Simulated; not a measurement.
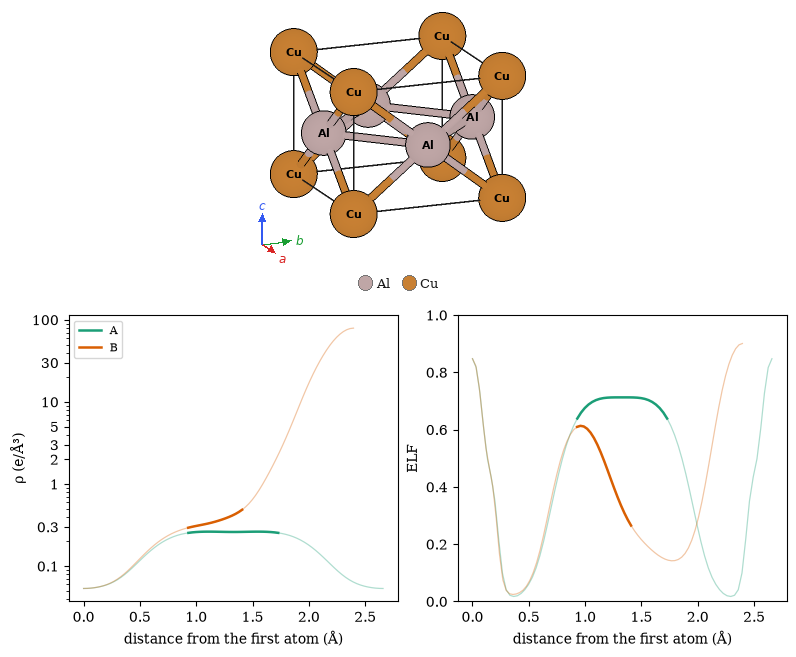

The picture shows: Al₂Cu. Valence pseudo-density and electron localisation function along straight lines between neighbouring atoms. Thin, pale parts lie inside the atomic spheres. The structure is drawn too.

Space group P4/mmm; a point of a scan over the structure, not its minimum; a cell that goes back to a database of computed crystals (as listed there, or changed since), not necessarily the ambient phase; computed pressure about 13 GPa in this cell; computed without spin polarisation; PAW files of the earlier set (soft_1).

Method: DFT LDA, scalar-relativistic, plane waves, PAW.

The density is the valence pseudo-density of a PAW calculation; it isn't the true density close to the nuclei.

Input file:

```
crystal:
  lattice:
    - [3.7593, 0.0, 0.0]
    - [0.0, 3.7593, 0.0]
    - [0.0, 0.0, 2.9719]
  atoms:
    - { symbol: Al, position: [0.5, 0.0, 0.5] }
    - { symbol: Al, position: [0.0, 0.5, 0.5] }
    - { symbol: Cu, position: [0.0, 0.0, 0.0] }
basis:
  ecutwfc: 520.0
kpoints:
  mp_grid: { grid: [10, 10, 14] }
hamiltonian:
  xc: lda
  pseudopotentials: { kind: paw, paw: { folder: soft_1 } }
scf:
  occupations: { method: gaussian, width: 0.15 }
output:
  forces: true
  stress: true
  eigenvalues: true
  write_density: true
  write_potential: true
  elf: true
  volumetric_format: npy
```

Command:

```sh
dft run input.yaml --threads 2 --pin off --max-ram 4096MiB --backend cpu --events-out ev --progress --plain --runs-dir out
```

Below, planes, directions and counts refer to the conventional cell (a = 3.76 Å, b = 3.76 Å, c = 2.97 Å, α = 90.00°, β = 90.00°, γ = 90.00°).

Which curve belongs to which contact (Al–Al and Al–Cu)? The first atom named is at distance zero.

Curve A: Al–Al (2.66 Å): ρ at the midpoint is about 0.26 e/Å³; the ELF peaks at about 0.70 between the atoms. Curve B: Al–Cu (2.40 Å): ρ is about 0.36 e/Å³ halfway; the ELF peaks at about 0.60 between the atoms.

Cost: a run of the LDA single point behind this (3 atoms in its input) took 12 s on 2 threads of Arm Neoverse N1, with a peak memory of 0.4 GiB. The host was shared with other jobs. The program was a development build.
